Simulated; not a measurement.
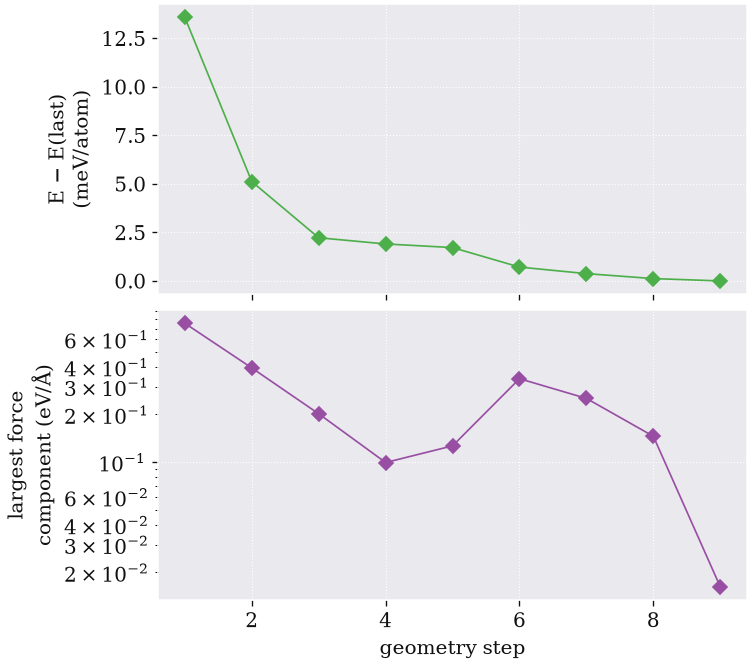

History of a geometry optimisation. The run: LiNiN (slab, 12 atoms in the cell), by DFT PBE, scalar-relativistic, plane waves, PAW; cutoff 420 eV, 10×10×1 k-mesh, Gaussian smearing of 0.1 eV. Only the atoms move.

The optimisation met its thresholds at geometry 9, counting the start as the first. The energy fell by about 14 meV/atom from the first step to the last. The largest force component goes from about 0.76 eV/Å at the start to 0.016 eV/Å at the end.

Timing: the PBE relaxation behind this (12 atoms in its input) needed 29 min of wall time on one thread (processor not recorded). The program was a development build.
